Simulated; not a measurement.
## Geometry relaxation of Ga$_{6}$HN$_{6}$ (part 4 of 4)

Continued. System: Ga$_{6}$HN$_{6}$ (slab, 26 atoms in the cell). Method: DFT PBE+D3(BJ), scalar-relativistic, plane waves, PAW, no spin polarisation; cutoff 420 eV, 3×3×1 k-mesh, Gaussian smearing of 0.05 eV. The structure derives from an entry of the Crystallography Open Database. The input holds or restrains some coordinates. It belongs to a series of runs on one base structure; here: 1 H2 a cell, upright, over a top N site.

## Trajectory as extended XYZ, continued
```
26
Lattice="6.3931 0.0000 0.0000 0.0000 5.2086 0.0000 0.0000 0.0000 25.2094" Properties=species:S:1:pos:R:3:forces:R:3 step=12 energy=-50043.78740
Ga    3.1966    0.0042    8.0000    0.0000  -2.0034   1.4821
Ga    0.0000    0.0042    8.0000    0.0000  -2.0034   1.4821
N     3.1966    3.2511    8.0000   -0.0002   0.6787   0.3682
N     0.0000    3.2511    8.0000    0.0002   0.6787   0.3682
Ga    4.7948    2.6085    8.9228    0.0000   1.0869  -1.6242
Ga    1.5983    2.6085    8.9228    0.0000   1.0868  -1.6243
N     4.7948    0.6468    8.9228    0.0000   0.5094  -1.1942
N     1.5983    0.6468    8.9228    0.0000   0.5096  -1.1940
Ga    4.7948    0.0042   10.7683    0.0000  -0.3393   0.4011
Ga    1.5983    0.0042   10.7683    0.0000  -0.3377   0.4022
N     4.7948    3.2511   10.7683    0.0000   0.0817   0.5792
N     1.5983    3.2511   10.7683    0.0000   0.0804   0.5814
Ga    0.0000    2.5980   11.6382   -0.0006   0.0009  -0.0002
Ga    3.1966    2.5980   11.6382    0.0006   0.0009  -0.0002
N    -0.0001    0.6424   11.6653    0.0005   0.0000   0.0023
N     3.1967    0.6424   11.6653   -0.0005   0.0000   0.0023
Ga    0.0008    0.0273   13.6188   -0.0028  -0.0012  -0.0046
Ga    3.1958    0.0273   13.6188    0.0028  -0.0012  -0.0046
N    -0.0001    3.2805   13.5572    0.0012  -0.0016  -0.0001
N     3.1967    3.2805   13.5572   -0.0012  -0.0016  -0.0001
Ga    1.5983    2.4522   14.1866    0.0000   0.0037  -0.0024
Ga    4.7948    2.4541   14.1872    0.0000   0.0046   0.0050
N     1.5983    0.6446   14.4357    0.0000  -0.0006   0.0048
N     4.7948    0.6461   14.4350    0.0000   0.0005   0.0011
H     4.7948   -0.5255   16.7111    0.0000  -0.0918   0.1032
H     4.7948   -0.9719   17.3277    0.0000   0.0592  -0.1344
26
Lattice="6.3931 0.0000 0.0000 0.0000 5.2086 0.0000 0.0000 0.0000 25.2094" Properties=species:S:1:pos:R:3:forces:R:3 step=13 energy=-50043.79607
Ga    3.1966    0.0042    8.0000    0.0000  -2.0036   1.4818
Ga    0.0000    0.0042    8.0000    0.0000  -2.0036   1.4818
N     3.1966    3.2511    8.0000   -0.0002   0.6788   0.3684
N     0.0000    3.2511    8.0000    0.0002   0.6788   0.3684
Ga    4.7948    2.6085    8.9228    0.0000   1.0870  -1.6240
Ga    1.5983    2.6085    8.9228    0.0000   1.0868  -1.6239
N     4.7948    0.6468    8.9228    0.0000   0.5094  -1.1935
N     1.5983    0.6468    8.9228    0.0000   0.5096  -1.1933
Ga    4.7948    0.0042   10.7683    0.0000  -0.3386   0.4019
Ga    1.5983    0.0042   10.7683    0.0000  -0.3368   0.4035
N     4.7948    3.2511   10.7683    0.0000   0.0825   0.5795
N     1.5983    3.2511   10.7683    0.0000   0.0804   0.5831
Ga   -0.0001    2.5981   11.6384   -0.0011   0.0016   0.0009
Ga    3.1966    2.5981   11.6384    0.0011   0.0016   0.0009
N    -0.0001    0.6425   11.6655    0.0004  -0.0003   0.0026
N     3.1967    0.6425   11.6655   -0.0004  -0.0003   0.0026
Ga    0.0006    0.0277   13.6190   -0.0029  -0.0016  -0.0070
Ga    3.1959    0.0277   13.6190    0.0029  -0.0016  -0.0070
N    -0.0003    3.2808   13.5575    0.0025  -0.0021  -0.0019
N     3.1969    3.2808   13.5575   -0.0025  -0.0021  -0.0019
Ga    1.5983    2.4527   14.1866    0.0000   0.0052  -0.0040
Ga    4.7948    2.4549   14.1889    0.0000   0.0069   0.0075
N     1.5983    0.6450   14.4359    0.0000  -0.0008   0.0070
N     4.7948    0.6466   14.4357    0.0000  -0.0015   0.0045
H     4.7948   -0.6440   16.6377    0.0000  -0.1039   0.0960
H     4.7948   -1.1385   17.2175    0.0000   0.0681  -0.1345
26
Lattice="6.3931 0.0000 0.0000 0.0000 5.2086 0.0000 0.0000 0.0000 25.2094" Properties=species:S:1:pos:R:3:forces:R:3 step=14 energy=-50043.80608
Ga    3.1966    0.0042    8.0000    0.0000  -2.0037   1.4813
Ga    0.0000    0.0042    8.0000    0.0000  -2.0037   1.4813
N     3.1966    3.2511    8.0000   -0.0002   0.6788   0.3685
N     0.0000    3.2511    8.0000    0.0002   0.6788   0.3685
Ga    4.7948    2.6085    8.9228    0.0000   1.0871  -1.6238
Ga    1.5983    2.6085    8.9228    0.0000   1.0868  -1.6233
N     4.7948    0.6468    8.9228    0.0000   0.5094  -1.1924
N     1.5983    0.6468    8.9228    0.0000   0.5098  -1.1923
Ga    4.7948    0.0042   10.7683    0.0000  -0.3380   0.4023
Ga    1.5983    0.0042   10.7683    0.0000  -0.3362   0.4047
N     4.7948    3.2511   10.7683    0.0000   0.0834   0.5798
N     1.5983    3.2511   10.7683    0.0000   0.0801   0.5850
Ga   -0.0002    2.5983   11.6386   -0.0015   0.0026   0.0018
Ga    3.1967    2.5983   11.6386    0.0015   0.0026   0.0018
N    -0.0001    0.6426   11.6656    0.0003  -0.0005   0.0037
N     3.1967    0.6426   11.6656   -0.0003  -0.0005   0.0037
Ga    0.0004    0.0281   13.6191   -0.0032  -0.0021  -0.0107
Ga    3.1961    0.0281   13.6191    0.0032  -0.0021  -0.0107
N    -0.0006    3.2811   13.5578    0.0039  -0.0032  -0.0037
N     3.1972    3.2811   13.5578   -0.0039  -0.0032  -0.0037
Ga    1.5983    2.4531   14.1863    0.0000   0.0072  -0.0060
Ga    4.7948    2.4556   14.1909    0.0000   0.0103   0.0107
N     1.5983    0.6454   14.4361    0.0000  -0.0012   0.0100
N     4.7948    0.6470   14.4367    0.0000  -0.0054   0.0088
H     4.7948   -0.7601   16.5553    0.0000  -0.0993   0.0749
H     4.7948   -1.2967   17.0968    0.0000   0.0622  -0.1205
26
Lattice="6.3931 0.0000 0.0000 0.0000 5.2086 0.0000 0.0000 0.0000 25.2094" Properties=species:S:1:pos:R:3:forces:R:3 step=15 energy=-50043.81694
Ga    3.1966    0.0042    8.0000   -0.0001  -2.0050   1.4811
Ga    0.0000    0.0042    8.0000    0.0001  -2.0050   1.4811
N     3.1966    3.2511    8.0000   -0.0001   0.6801   0.3693
N     0.0000    3.2511    8.0000    0.0001   0.6801   0.3693
Ga    4.7948    2.6085    8.9228    0.0000   1.0880  -1.6239
Ga    1.5983    2.6085    8.9228    0.0000   1.0877  -1.6228
N     4.7948    0.6468    8.9228    0.0000   0.5093  -1.1925
N     1.5983    0.6468    8.9228    0.0000   0.5098  -1.1926
Ga    4.7948    0.0042   10.7683    0.0000  -0.3381   0.4031
Ga    1.5983    0.0042   10.7683    0.0000  -0.3362   0.4066
N     4.7948    3.2511   10.7683    0.0000   0.0842   0.5791
N     1.5983    3.2511   10.7683    0.0000   0.0795   0.5861
Ga   -0.0003    2.5984   11.6389   -0.0019   0.0038   0.0031
Ga    3.1968    2.5984   11.6389    0.0019   0.0038   0.0031
N    -0.0002    0.6427   11.6659    0.0000  -0.0009   0.0054
N     3.1967    0.6427   11.6659    0.0000  -0.0009   0.0054
Ga    0.0002    0.0283   13.6192   -0.0033  -0.0026  -0.0154
Ga    3.1964    0.0283   13.6192    0.0033  -0.0026  -0.0154
N    -0.0009    3.2812   13.5580    0.0056  -0.0047  -0.0063
N     3.1975    3.2812   13.5580   -0.0056  -0.0047  -0.0063
Ga    1.5983    2.4533   14.1857    0.0000   0.0092  -0.0088
Ga    4.7948    2.4562   14.1934    0.0000   0.0153   0.0142
N     1.5983    0.6455   14.4364    0.0000  -0.0013   0.0135
N     4.7948    0.6470   14.4381    0.0000  -0.0112   0.0154
H     4.7948   -0.8677   16.4661    0.0000  -0.0948   0.0567
H     4.7948   -1.4441   16.9661    0.0000   0.0577  -0.1080
26
Lattice="6.3931 0.0000 0.0000 0.0000 5.2086 0.0000 0.0000 0.0000 25.2094" Properties=species:S:1:pos:R:3:forces:R:3 step=16 energy=-50043.82816
Ga    3.1966    0.0042    8.0000   -0.0001  -2.0048   1.4799
Ga    0.0000    0.0042    8.0000    0.0001  -2.0048   1.4799
N     3.1966    3.2511    8.0000   -0.0001   0.6796   0.3690
N     0.0000    3.2511    8.0000    0.0001   0.6796   0.3690
Ga    4.7948    2.6085    8.9228    0.0000   1.0881  -1.6240
Ga    1.5983    2.6085    8.9228    0.0000   1.0879  -1.6218
N     4.7948    0.6468    8.9228    0.0000   0.5094  -1.1898
N     1.5983    0.6468    8.9228    0.0000   0.5101  -1.1899
Ga    4.7948    0.0042   10.7683    0.0000  -0.3384   0.4020
Ga    1.5983    0.0042   10.7683    0.0000  -0.3366   0.4070
N     4.7948    3.2511   10.7683    0.0000   0.0846   0.5789
N     1.5983    3.2511   10.7683    0.0000   0.0781   0.5879
Ga   -0.0004    2.5986   11.6391   -0.0020   0.0061   0.0048
Ga    3.1969    2.5986   11.6391    0.0020   0.0061   0.0048
N    -0.0002    0.6427   11.6661   -0.0003  -0.0013   0.0075
N     3.1968    0.6427   11.6661    0.0003  -0.0013   0.0075
Ga   -0.0002    0.0282   13.6192   -0.0035  -0.0031  -0.0212
Ga    3.1967    0.0282   13.6192    0.0035  -0.0031  -0.0212
N    -0.0014    3.2809   13.5583    0.0083  -0.0072  -0.0109
N     3.1979    3.2809   13.5583   -0.0083  -0.0072  -0.0109
Ga    1.5983    2.4531   14.1847    0.0000   0.0116  -0.0127
Ga    4.7948    2.4566   14.1966    0.0000   0.0211   0.0174
N     1.5983    0.6453   14.4367    0.0000  -0.0016   0.0167
N     4.7948    0.6466   14.4401    0.0000  -0.0208   0.0219
H     4.7948   -0.9705   16.3689    0.0000  -0.0785   0.0379
H     4.7948   -1.5817   16.8270    0.0000   0.0464  -0.0899
26
Lattice="6.3931 0.0000 0.0000 0.0000 5.2086 0.0000 0.0000 0.0000 25.2094" Properties=species:S:1:pos:R:3:forces:R:3 step=17 energy=-50043.83804
Ga    3.1966    0.0042    8.0000    0.0001  -2.0051   1.4782
Ga    0.0000    0.0042    8.0000   -0.0001  -2.0051   1.4782
N     3.1966    3.2511    8.0000   -0.0002   0.6793   0.3688
N     0.0000    3.2511    8.0000    0.0002   0.6793   0.3688
Ga    4.7948    2.6085    8.9228    0.0000   1.0892  -1.6243
Ga    1.5983    2.6085    8.9228    0.0000   1.0889  -1.6213
N     4.7948    0.6468    8.9228    0.0000   0.5095  -1.1864
N     1.5983    0.6468    8.9228    0.0000   0.5104  -1.1856
Ga    4.7948    0.0042   10.7683    0.0000  -0.3410   0.3983
Ga    1.5983    0.0042   10.7683    0.0000  -0.3388   0.4075
N     4.7948    3.2511   10.7683    0.0000   0.0842   0.5740
N     1.5983    3.2511   10.7683    0.0000   0.0747   0.5891
Ga   -0.0006    2.5985   11.6391   -0.0049   0.0077   0.0093
Ga    3.1972    2.5985   11.6391    0.0049   0.0077   0.0093
N    -0.0004    0.6425   11.6667   -0.0019  -0.0032   0.0070
N     3.1969    0.6425   11.6667    0.0019  -0.0032   0.0070
Ga   -0.0010    0.0266   13.6187    0.0035  -0.0006  -0.0197
Ga    3.1975    0.0266   13.6187   -0.0035  -0.0006  -0.0197
N    -0.0023    3.2789   13.5579    0.0088  -0.0067  -0.0156
N     3.1989    3.2789   13.5579   -0.0088  -0.0067  -0.0156
Ga    1.5983    2.4514   14.1812    0.0000   0.0095  -0.0070
Ga    4.7948    2.4558   14.2028    0.0000   0.0200   0.0052
N     1.5983    0.6436   14.4371    0.0000  -0.0010   0.0127
N     4.7948    0.6438   14.4444    0.0000  -0.0201   0.0227
H     4.7948   -1.0393   16.2627    0.0000  -0.0685   0.0151
H     4.7948   -1.6901   16.6654    0.0000   0.0401  -0.0556
26
Lattice="6.3931 0.0000 0.0000 0.0000 5.2086 0.0000 0.0000 0.0000 25.2094" Properties=species:S:1:pos:R:3:forces:R:3 step=18 energy=-50043.84306
Ga    3.1966    0.0042    8.0000   -0.0001  -2.0067   1.4764
Ga    0.0000    0.0042    8.0000    0.0001  -2.0067   1.4764
N     3.1966    3.2511    8.0000    0.0003   0.6803   0.3692
N     0.0000    3.2511    8.0000   -0.0003   0.6803   0.3692
Ga    4.7948    2.6085    8.9228    0.0000   1.0910  -1.6268
Ga    1.5983    2.6085    8.9228    0.0000   1.0918  -1.6192
N     4.7948    0.6468    8.9228    0.0000   0.5094  -1.1827
N     1.5983    0.6468    8.9228    0.0000   0.5108  -1.1823
Ga    4.7948    0.0042   10.7683    0.0000  -0.3449   0.3906
Ga    1.5983    0.0042   10.7683    0.0000  -0.3429   0.4044
N     4.7948    3.2511   10.7683    0.0000   0.0866   0.5624
N     1.5983    3.2511   10.7683    0.0000   0.0713   0.5821
Ga   -0.0012    2.5987   11.6387    0.0039   0.0081   0.0043
Ga    3.1977    2.5987   11.6387   -0.0039   0.0081   0.0043
N    -0.0006    0.6425   11.6669    0.0000  -0.0024   0.0046
N     3.1972    0.6425   11.6669    0.0000  -0.0024   0.0046
Ga   -0.0013    0.0255   13.6169   -0.0023   0.0045  -0.0170
Ga    3.1979    0.0255   13.6169    0.0023   0.0045  -0.0170
N    -0.0027    3.2772   13.5552    0.0060  -0.0086  -0.0139
N     3.1993    3.2772   13.5552   -0.0060  -0.0086  -0.0139
Ga    1.5983    2.4503   14.1765    0.0000   0.0006  -0.0061
Ga    4.7948    2.4552   14.2061    0.0000  -0.0028   0.0042
N     1.5983    0.6425   14.4371    0.0000  -0.0019   0.0094
N     4.7948    0.6406   14.4490    0.0000  -0.0342   0.0135
H     4.7948   -1.1522   16.1161    0.0000   0.0087   0.0353
H     4.7948   -1.8093   16.5110    0.0000   0.0063  -0.0320
26
Lattice="6.3931 0.0000 0.0000 0.0000 5.2086 0.0000 0.0000 0.0000 25.2094" Properties=species:S:1:pos:R:3:forces:R:3 step=19 energy=-50043.84306
Ga    3.1966    0.0042    8.0000   -0.0001  -2.0066   1.4764
Ga    0.0000    0.0042    8.0000    0.0001  -2.0066   1.4764
N     3.1966    3.2511    8.0000    0.0003   0.6802   0.3691
N     0.0000    3.2511    8.0000   -0.0003   0.6802   0.3691
Ga    4.7948    2.6085    8.9228    0.0000   1.0910  -1.6268
Ga    1.5983    2.6085    8.9228    0.0000   1.0918  -1.6193
N     4.7948    0.6468    8.9228    0.0000   0.5094  -1.1826
N     1.5983    0.6468    8.9228    0.0000   0.5108  -1.1821
Ga    4.7948    0.0042   10.7683    0.0000  -0.3449   0.3905
Ga    1.5983    0.0042   10.7683    0.0000  -0.3429   0.4043
N     4.7948    3.2511   10.7683    0.0000   0.0866   0.5625
N     1.5983    3.2511   10.7683    0.0000   0.0713   0.5822
Ga   -0.0012    2.5987   11.6387    0.0039   0.0081   0.0042
Ga    3.1977    2.5987   11.6387   -0.0039   0.0081   0.0042
N    -0.0006    0.6425   11.6669    0.0000  -0.0024   0.0047
N     3.1972    0.6425   11.6669    0.0000  -0.0024   0.0047
Ga   -0.0013    0.0255   13.6169   -0.0023   0.0045  -0.0171
Ga    3.1979    0.0255   13.6169    0.0023   0.0045  -0.0171
N    -0.0027    3.2772   13.5552    0.0060  -0.0086  -0.0138
N     3.1993    3.2772   13.5552   -0.0060  -0.0086  -0.0138
Ga    1.5983    2.4503   14.1765    0.0000   0.0007  -0.0061
Ga    4.7948    2.4552   14.2061    0.0000  -0.0028   0.0041
N     1.5983    0.6425   14.4371    0.0000  -0.0019   0.0096
N     4.7948    0.6406   14.4490    0.0000  -0.0343   0.0138
H     4.7948   -1.1522   16.1161    0.0000   0.0085   0.0353
H     4.7948   -1.8093   16.5110    0.0000   0.0064  -0.0322
```

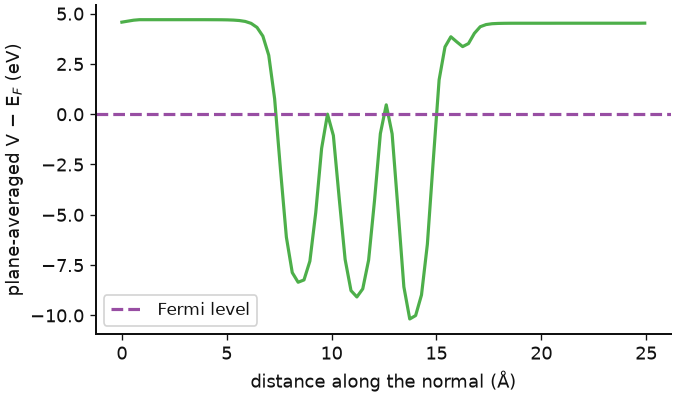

Figure 1. Plane average of the electrostatic potential energy of an electron across the cell, from the Fermi level. The vacuum level lies 4.52 eV above the Fermi level on the upper side and 4.70 eV on the lower.

## Results in brief

```csv
quantity,value
outcome,converged under the restraints of the input
electrons treated,218
free energy,−50043.8431 eV
"vacuum level above the Fermi level, top face",4.52 eV
"vacuum level above the Fermi level, bottom face",4.70 eV
Fermi energy,0.359 eV
gap on the k-point mesh,0.76 eV
final volume,839.45 Å³
vacuum level above the Fermi level (upper face),4.52 eV
"largest force (length of the vector) at the end, held atoms and coordinates included",2.491 eV/Å
wall time,7.3 min (CPU time 25 min)
peak memory,2.2 GiB
```

Hardware: 4 threads of Intel Xeon Platinum 8259CL (Skylake/Cascade Lake). The host was shared with other jobs. The program was a development build.
